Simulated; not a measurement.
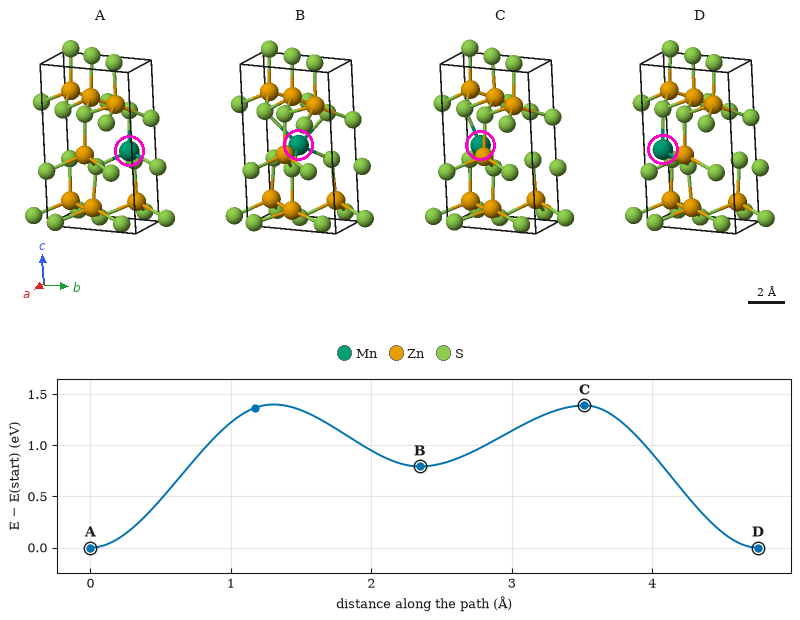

A nudged-elastic-band calculation for a defect cell of composition MnZn7S9 (17 atoms in the cell). Images are numbered from 0 (start) to 4 (end). Frames A to D are images 0, 2, 3, 4. Style: ball-and-stick. Shown: the reduced simulation cell (origin moved), slightly off an axis. The moving atom is ringed, with any periodic copies. Lengths and directions refer to the drawn axes. Bonds to atoms that aren't drawn are left out.

Level of theory: DFT PBE, scalar-relativistic, plane waves, PAW. Settings: plane-wave cutoff 420 eV; k-point mesh 2 × 2 × 2; Gaussian smearing 0.02 eV; spin collinear; 3 movable images; climbing image.

Describe the mechanism and the energy profile.

Answer. The two ends have the same energy, and the highest point, image 3, lies 1.39 eV above the start. The profile has 2 maxima (images 1, 3) with a dip at image 2 (+0.79 eV), so the process runs in steps. The path has more than one stage, and so few images may leave a stage unresolved. The Mn atom travels furthest, 3.84 Å from end to end, along [1 −2 0], on a path that bends up to 0.72 Å away from the straight line. At the highest image its nearest neighbour (S) is 2.19 Å away, against 2.18 Å at the start, and the surrounding atoms stand up to 0.27 Å off the mean of their end positions. The band converged in 13 iterations. The largest component of the band force went from 47 to 0.037 eV/Å. The climbing image converged on the top of the path. Its curvatures weren't checked.

Limits of the set-up: the k-point mesh may be coarse for a cell with partly filled bands; the periodic images lie only 6.7 Å apart, so the values are limited by the cell's size.

The PBE path search behind this (17 atoms in its input) took 14 min of wall time on 4 threads of Intel Xeon at 2.7 GHz, with a peak memory of 2.6 GiB. Launch command: `dft run input.yaml --threads 4 --pin off --max-ram 10240MiB --backend cpu --events-out ev --progress --plain --runs-dir out`. The host was shared, and the program was a development build.
